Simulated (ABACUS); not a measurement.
**Geometry relaxation of AgCl (part 2 of 2)**

The same run, continued: AgCl (Fm-3m, 2 atoms in the cell); Kohn-Sham DFT of a periodic cell, r2SCAN, SG15 ONCV 1.2 PBE, no spin polarisation (ABACUS 3.10.1); cutoff 1360.57 eV, 6×6×6 k-mesh, fermi-dirac of 0.05 eV. The structure derives from an entry of the Crystallography Open Database.

Geometry of the input (Å; fractional positions):
```
0.0000  2.7350  2.7350
2.7350  0.0000  2.7350
2.7350  2.7350  0.0000
Ag 0.0000  0.0000  0.0000
Cl 0.5000  0.5000  0.5000
```

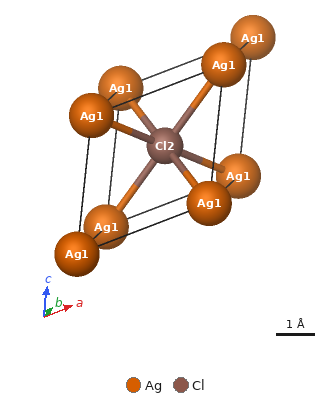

Figure 1. The geometry at step 1 of the log (ball-and-stick view of the cell of the calculation, seen slightly off an axis; atoms are numbered from 1 in the order of the input).

**The program's output, continued**
```
 -------------------------------------------

 SETUP SEARCHING RADIUS FOR PROGRAM TO SEARCH ADJACENT ATOMS
                  longest orb rcut (Bohr) = 7
   longest nonlocal projector rcut (Bohr) = 3.3
                     search radius (Bohr) = 20.6
              searching radius is (Bohr)) = 20.6
         searching radius unit is (Bohr)) = 1.89
                         PeriodicBoundary = 1
                        Radius(unit:lat0) = 10.9
                                   glayer = [ 5, 5, 5 ]
                             glayer_minus = [ 4, 4, 4 ]

Find the coordinate range of the input atom(unit:lat0).
                                  min_tau = [ -22.2, -22.2, -22.2 ]
                                  max_tau = [ 25, 25, 25 ]
                                BoxNumber = [ 9, 9, 9 ]

 SETUP EXTENDED REAL SPACE GRID FOR GRID INTEGRATION
                          real space grid = [ 48, 48, 48 ]
                 big cell numbers in grid = [ 12, 12, 12 ]
             meshcell numbers in big cell = [ 4, 4, 4 ]
                        extended fft grid = [ 14, 14, 14 ]
                dimension of extened grid = [ 41, 41, 41 ]
                            UnitCellTotal = 125
              Atom number in sub-FFT-grid = 2
    Local orbitals number in sub-FFT-grid = 39
                                ParaV.nnr = 25018
                                 init_chg = atomic

 LCAO ALGORITHM --------------- ION=   1  ELEC=   1--------------------------------

 Density error is 0.0488990138271
----------------------------------------------------------
     Energy           Rydberg                 eV
----------------------------------------------------------
 E_KohnSham     -317.8911175372      -4325.1305420934
 E_Harris       -312.3776710633      -4250.1162544308
 E_Fermi        0.5563176176         7.5690894968
----------------------------------------------------------

 LCAO ALGORITHM --------------- ION=   1  ELEC=   2--------------------------------

 Density error is 0.018179744025
----------------------------------------------------------
     Energy           Rydberg                 eV
----------------------------------------------------------
 E_KohnSham     -317.9430822550      -4325.8375583500
 E_Harris       -319.3583643511      -4345.0934591353
 E_Fermi        0.6342153986         8.6289431809
----------------------------------------------------------

 LCAO ALGORITHM --------------- ION=   1  ELEC=   3--------------------------------

 Density error is 0.00859148217465
----------------------------------------------------------
     Energy           Rydberg                 eV
----------------------------------------------------------
 E_KohnSham     -317.9539089223      -4325.9848627167
 E_Harris       -317.4528046563      -4319.1669894064
 E_Fermi        0.6291219922         8.5596438316
----------------------------------------------------------

 LCAO ALGORITHM --------------- ION=   1  ELEC=   4--------------------------------

 Density error is 0.00116010264517
----------------------------------------------------------
     Energy           Rydberg                 eV
----------------------------------------------------------
 E_KohnSham     -317.9541022842      -4325.9874935404
 E_Harris       -317.9455307019      -4325.8708711797
 E_Fermi        0.6372650490         8.6704358030
----------------------------------------------------------

 LCAO ALGORITHM --------------- ION=   1  ELEC=   5--------------------------------

 Density error is 0.000379583533705
----------------------------------------------------------
     Energy           Rydberg                 eV
----------------------------------------------------------
 E_KohnSham     -317.9541033374      -4325.9875078699
 E_Harris       -317.9432496384      -4325.8398357192
 E_Fermi        0.6375314989         8.6740610393
----------------------------------------------------------

 LCAO ALGORITHM --------------- ION=   1  ELEC=   6--------------------------------

 Density error is 4.38475990689e-05
----------------------------------------------------------
     Energy           Rydberg                 eV
----------------------------------------------------------
 E_KohnSham     -317.9541036594      -4325.9875122505
 E_Harris       -317.9536225170      -4325.9809659728
 E_Fermi        0.6375888461         8.6748412880
----------------------------------------------------------

 LCAO ALGORITHM --------------- ION=   1  ELEC=   7--------------------------------

 Density error is 1.5474723677e-05
----------------------------------------------------------
     Energy           Rydberg                 eV
----------------------------------------------------------
 E_KohnSham     -317.9541036860      -4325.9875126125
 E_Harris       -317.9541994774      -4325.9888159210
 E_Fermi        0.6376357592         8.6754795731
----------------------------------------------------------

 LCAO ALGORITHM --------------- ION=   1  ELEC=   8--------------------------------

 Density error is 4.81883639444e-07
----------------------------------------------------------
     Energy           Rydberg                 eV
----------------------------------------------------------
 E_KohnSham     -317.9541036868      -4325.9875126229
 E_Harris       -317.9540834412      -4325.9872371675
 E_Fermi        0.6376231580         8.6753081257
----------------------------------------------------------

 LCAO ALGORITHM --------------- ION=   1  ELEC=   9--------------------------------

 Density error is 1.30340050164e-07
----------------------------------------------------------
     Energy           Rydberg                 eV
----------------------------------------------------------
 E_KohnSham     -317.9541036868      -4325.9875126228
 E_Harris       -317.9541060273      -4325.9875444678
 E_Fermi        0.6376231730         8.6753083297
----------------------------------------------------------

 LCAO ALGORITHM --------------- ION=   1  ELEC=  10--------------------------------

 Density error is 5.64577481372e-09
----------------------------------------------------------
     Energy           Rydberg                 eV
----------------------------------------------------------
 E_KohnSham     -317.9541036868      -4325.9875126230
 E_KS(sigma->0) -317.9541036846      -4325.9875125934
 E_Harris       -317.9541039037      -4325.9875155742
 E_band         -28.0206947693       -381.2411107806
 E_one_elec     -173.3039623536      -2357.9213739870
 E_Hartree      95.3554160554        1297.3769935144
 E_xc           -33.1734488472       -451.3479266340
 E_Ewald        -206.8321085370      -2814.0952054572
 E_entropy(-TS) -0.0000000044        -0.0000000593
 E_descf        0.0000000000         0.0000000000
 E_exx          0.0000000000         0.0000000000
 E_Fermi        0.6376230832         8.6753071078
----------------------------------------------------------

 charge density convergence is achieved
 final etot is -4325.9875126 eV
 EFERMI = 8.6753071078 eV

 STATE ENERGY(eV) AND OCCUPATIONS    NSPIN == 1
 1/16 kpoint (Cartesian) = 0.0000 0.0000 0.0000 (1223 pws)
       1       -84.4864     0.00925926
       2       -47.1058     0.00925926
       3       -47.1058     0.00925926
       4       -47.1058     0.00925926
       5       -7.92837     0.00925926
       6        5.45274     0.00925926
       7        5.45274     0.00925926
       8        5.45274     0.00925926
       9        5.52218     0.00925926
      10        5.52218     0.00925926
      11        5.55817     0.00925926
      12        5.55817     0.00925926
      13        5.55817     0.00925926
      14        9.29358    3.94749e-08
      15        19.9608        0.00000
      16        19.9608        0.00000
      17        19.9608        0.00000

 2/16 kpoint (Cartesian) = 0.030024 0.030024 0.030024 (1211 pws)
       1       -84.4863      0.0740741
       2       -47.1067      0.0740741
       3       -47.1059      0.0740741
       4       -47.1059      0.0740741
       5       -7.82891      0.0740741
       6        4.40555      0.0740741
       7        4.57765      0.0740741
       8        4.57765      0.0740741
       9        5.54219      0.0740741
      10        5.54219      0.0740741
      11        5.79659      0.0740741
      12        6.61816      0.0740741
      13        6.61816      0.0740741
      14        10.4271    4.50782e-17
      15        18.1336    5.19497e-84
      16        19.1482        0.00000
      17        19.1482        0.00000

 3/16 kpoint (Cartesian) = 0.060049 0.060049 0.060049 (1214 pws)
       1       -84.4862      0.0740741
       2       -47.1084      0.0740741
       3       -47.1061      0.0740741
       4       -47.1061      0.0740741
       5       -7.61828      0.0740741
       6        3.16318      0.0740741
       7        3.93025      0.0740741
       8        3.93025      0.0740741
       9        5.71486      0.0740741
      10        5.71486      0.0740741
      11        6.00967      0.0740741
      12        7.53638      0.0740741
      13        7.53638      0.0740741
      14        12.2572    5.72536e-33
      15        15.9930    2.03594e-65
      16        17.3114    7.20900e-77
      17        17.3114    7.20900e-77

 4/16 kpoint (Cartesian) = 0.090073 0.090073 0.090073 (1202 pws)
       1       -84.4862      0.0370370
       2       -47.1086      0.0370370
       3       -47.1062      0.0370370
       4       -47.1062      0.0370370
       5       -7.50617      0.0370370
       6        2.66443      0.0370370
       7        3.70255      0.0370370
       8        3.70255      0.0370370
       9        5.80452      0.0370370
      10        5.80452      0.0370370
      11        6.13178      0.0370370
      12        7.91849      0.0370370
      13        7.91849      0.0370370
      14        13.4255    2.03493e-43
      15        15.1161    4.21128e-58
      16        16.5657    1.08085e-70
      17        16.5657    1.08085e-70

 5/16 kpoint (Cartesian) = 0.0000 0.0000 0.060049 (1217 pws)
       1       -84.4863      0.0555556
       2       -47.1065      0.0555556
       3       -47.1062      0.0555556
       4       -47.1062      0.0555556
       5       -7.80233      0.0555556
       6        3.89433      0.0555556
       7        4.97109      0.0555556
       8        4.97109      0.0555556
       9        5.37534      0.0555556
      10        5.56656      0.0555556
      11        6.02812      0.0555556
      12        6.02812      0.0555556
      13        6.53943      0.0555556
      14        10.8600    5.87206e-21
      15        17.7633    6.42195e-81
      16        18.9689        0.00000
      17        19.2957        0.00000

 6/16 kpoint (Cartesian) = 0.030024 0.030024 0.090073 (1205 pws)
       1       -84.4862       0.222222
       2       -47.1078       0.222222
       3       -47.1065       0.222222
       4       -47.1064       0.222222
       5       -7.64251       0.222222
       6        3.33071       0.222222
       7        4.24215       0.222222
       8        4.36834       0.222222
       9        5.49626       0.222222
      10        5.74862       0.222222
      11        6.02644       0.222222
      12        6.63337       0.222222
      13        7.16980       0.222222
      14        12.2004    5.34714e-32
      15        15.8827    5.54942e-64
      16        17.5862    8.86812e-79
      17        18.5165    7.37144e-87

[... levels at 10 further k points ...]

 correction force for each atom along direction 1 is 4.47477e-14
 correction force for each atom along direction 2 is 5.32476e-14
 correction force for each atom along direction 3 is 4.23867e-14
------------------------------------------------------------------------------------------
 TOTAL-FORCE (eV/Angstrom)
------------------------------------------------------------------------------------------
                       Ag1         0.0000000000         0.0000000000         0.0000000000
                       Cl1         0.0000000000         0.0000000000         0.0000000000
------------------------------------------------------------------------------------------

----------------------------------------------------------------
 TOTAL-STRESS (KBAR)
----------------------------------------------------------------
         1.4259747477         0.0000000000        -0.0000000000
         0.0000000000         1.4259747477         0.0000000000
        -0.0000000000         0.0000000000         1.4259747477
----------------------------------------------------------------
 TOTAL-PRESSURE: 1.425975 KBAR

 --------------------------------------------
 !FINAL_ETOT_IS -4325.9875126230072055 eV
 --------------------------------------------
```

**File opt.log**
```
      Step          Energy          fmax
BFGS:    0    -4325.971469        0.350221
BFGS:    1    -4325.976379        0.290658
BFGS:    2    -4325.987513        0.019030
```

**File mulliken.txt**
```
 0
CALCULATE THE MULLIkEN ANALYSIS FOR EACH ATOM
 Total charge:	26
Decomposed Mulliken populations
0                             Zeta of Ag              Spin 1
s                                      0              1.9989
s                                      1              0.2757
s                                      2             -0.0195
SUM OVER M+Zeta                                       2.2551

pz                                     0              2.0035
px                                     0              2.0033
py                                     0              2.0030
SUM OVER M                                            6.0098
pz                                     1              0.0763
px                                     1              0.0605
py                                     1              0.0538
SUM OVER M                                            0.1905
SUM OVER M+Zeta                                       6.2003

dz^2                                   0              1.9917
dxz                                    0              1.9934
dyz                                    0              1.9975
dx^2-y^2                               0              1.9742
dxy                                    0              1.9643
SUM OVER M                                            9.9212
dz^2                                   1              0.0178
dxz                                    1              0.0048
dyz                                    1              0.0026
dx^2-y^2                               1              0.0098
dxy                                    1              0.0180
SUM OVER M                                            0.0531
SUM OVER M+Zeta                                       9.9742

fz^3                                   0              0.0060
fxz^2                                  0              0.0031
fyz^2                                  0              0.0022
fzx^2-zy^2                             0              0.0009
fxyz                                   0              0.0005
fx^3-3*xy^2                            0              0.0116
f3yx^2-y^3                             0              0.0115
SUM OVER M                                            0.0359
SUM OVER M+Zeta                                       0.0359

SUM OVER M+Zeta+L                                    18.4656

Total Charge on atom:                 Ag             18.4656


1                             Zeta of Cl              Spin 1
s                                      0              1.9699
s                                      1              0.0034
SUM OVER M+Zeta                                       1.9733

pz                                     0              1.7696
px                                     0              1.8560
py                                     0              1.8460
SUM OVER M                                            5.4716
pz                                     1              0.0089
px                                     1             -0.0023
py                                     1             -0.0023
SUM OVER M                                            0.0044
SUM OVER M+Zeta                                       5.4760

dz^2                                   0              0.0167
dxz                                    0              0.0086
dyz                                    0              0.0054
dx^2-y^2                               0              0.0309
dxy                                    0              0.0235
SUM OVER M                                            0.0851
SUM OVER M+Zeta                                       0.0851

SUM OVER M+Zeta+L                                     7.5344

Total Charge on atom:                 Cl              7.5344
```

**Trajectory as extended XYZ (Å, eV, eV/Å), 3 frames, from step=0 to step=2**
```
2
Lattice="0.0000 2.7350 2.7350 2.7350 0.0000 2.7350 2.7350 2.7350 0.0000" Properties=species:S:1:pos:R:3:forces:R:3 step=0 energy=-4325.97147 pressure_GPa=2.74
Ag    0.0000    0.0000    0.0000    0.0000   0.0000   0.0000
Cl    2.7350    2.7350    2.7350    0.0000   0.0000   0.0000
2
Lattice="-0.0000 2.7418 2.7418 2.7418 -0.0000 2.7418 2.7418 2.7418 -0.0000" Properties=species:S:1:pos:R:3:forces:R:3 step=1 energy=-4325.97638 pressure_GPa=2.26
Ag    0.0000    0.0000    0.0000    0.0000   0.0000   0.0000
Cl    2.7418    2.7418    2.7418    0.0000   0.0000   0.0000
2
Lattice="-0.0000 2.7755 2.7755 2.7755 -0.0000 2.7755 2.7755 2.7755 -0.0000" Properties=species:S:1:pos:R:3:forces:R:3 step=2 energy=-4325.98751 pressure_GPa=0.14
Ag    0.0000    0.0000    0.0000    0.0000   0.0000   0.0000
Cl    2.7755    2.7755    2.7755    0.0000   0.0000   0.0000
```

**Key numbers**

```csv
quantity,value
outcome,converged
space group (tolerance 0.01 Å),Fm-3m (225)
electrons treated,26
free energy,−4325.9875 eV
Fermi energy,8.675 eV
gap on the k-point mesh,1.38 eV
pressure,0.14 GPa
final volume,42.76 Å³
largest force (length of the vector) at the end,under 0.001 eV/Å
final cell,"a = 3.925 Å, b = 3.925 Å, c = 3.925 Å, α = 60.00°, β = 60.00°, γ = 60.00°"
hardware,"4 threads of Intel Xeon (Sapphire Rapids), 16 GiB of memory available, shared host"
```

**Remarks**

Points of doubt noted for this run: home made orbitals.
